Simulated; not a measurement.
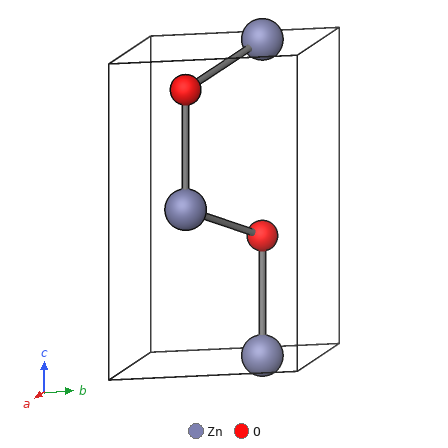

System: interstitial (added Li) in ZnO. The picture shows the cell.

Structure:
```xyz
4
Lattice="3.2794 0.0000 0.0000 -1.6397 2.8400 0.0000 0.0000 0.0000 5.2932" Properties=species:S:1:pos:R:3 pbc="T T T"
Zn    1.6397    0.9467    2.6498
Zn    0.0000    1.8933    0.0032
O     1.6397    0.9467    4.6564
O     0.0000    1.8933    2.0098
```

Computed with an electronic-structure code: charge states of a point defect in a periodic supercell, each relaxed, energies over the elements' standard states with the Fermi level at the host's valence band top, point-charge and potential alignment terms added, no band filling term, levels over that top; plane waves with PAW datasets; energies extrapolated to zero smearing. Level: PBE, allowed.

```tsv
setting	value
host atoms in supercell	48
wave cutoff	420 eV
k mesh	3×3×3
occupations	Gaussian
smearing width	0.01 eV
k shift	(0, 0, 0) (mesh steps)
start displacement	0 Å
defect kind	interstitial
removed element	none
added element	Li
defect place	(0, 0, 0.2083) (fraction of the host cell vector)
host gap	0.744 eV
static dielectric xx yy zz	(10.55, 10.55, 11.59)
```

Predict the formation energy of each charge state against the Fermi level.

Of the charges run, +1 is the lowest at every Fermi level in the gap, so no transition level between them lies inside it. Of the charges run, the lowest is +1 at the valence band top, +1 at mid-gap and +1 at the conduction band bottom, 0.74 eV higher. With the Fermi level at mid-gap the formation energy is −1.5 eV against the elements' standard states.

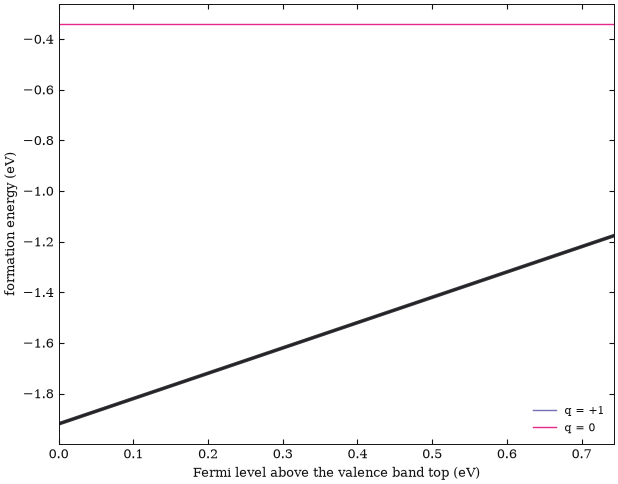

The thick line follows the lowest charge state; the axis spans the host's computed gap.

Caveats: bands overlap; charged cell in a neutralising background; coarse k mesh; narrow smearing for a metal; odd k mesh can miss points on the zone edge; small supercell; starting moments lost; symmetry that the supercell leaves at the site kept.

Wall times: PBE single point (48 atoms), 24 s; PBE relaxation (2 runs, 49 atoms), 56 s to 5.4 min each. They ran on 4 threads of Intel Xeon 6975P-C (Granite Rapids). Launch command: `dft run input.yaml --threads 4 --pin off --max-ram 10240MiB --backend cpu --events-out ev --progress --plain --runs-dir out`. The times give a sense of scale, and aren't a controlled comparison. The machines were shared with other jobs. The program was a development build.
